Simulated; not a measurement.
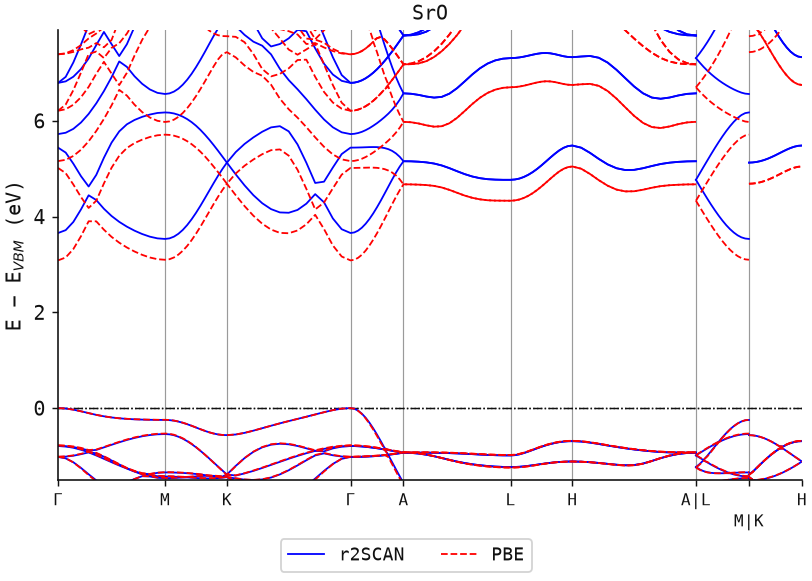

Band structures of NiAs-type SrO, space group P6_3/mmc, 4 atoms in the cell (a = 3.553 Å, c = 6.217 Å (hexagonal axes)), by two methods on the same cell. Each is counted from its own valence-band top.

**What changes from one method to the other?**

r2SCAN gives a gap of 3.53 eV along the path and PBE gives a gap of 3.08 eV along the path. Over the top 3 filled bands the two differ by 0.01 eV on average.

Settings. r2SCAN: built-in PAW, no spin polarisation, no spin-orbit coupling, 9×9×5 k mesh, 500 eV cutoff, Fermi-Dirac smearing of 0.05 eV. PBE: built-in PAW, no spin polarisation, no spin-orbit coupling, 9×9×5 k mesh, 420 eV cutoff, Fermi-Dirac smearing of 0.05 eV.

LDA, GGA and most meta-GGA functionals understate gaps. The usual form of SrO is rocksalt. r2SCAN: the PAW data sets were made with another functional.

Wall times with 4 atoms in the input: PBE band structure, 5.9 s; r2SCAN band structure, 14 s. They ran on one thread of Intel Xeon at 2.3 GHz. Each time covers all that its run computed. The hosts were shared with other jobs. The program was a development build.
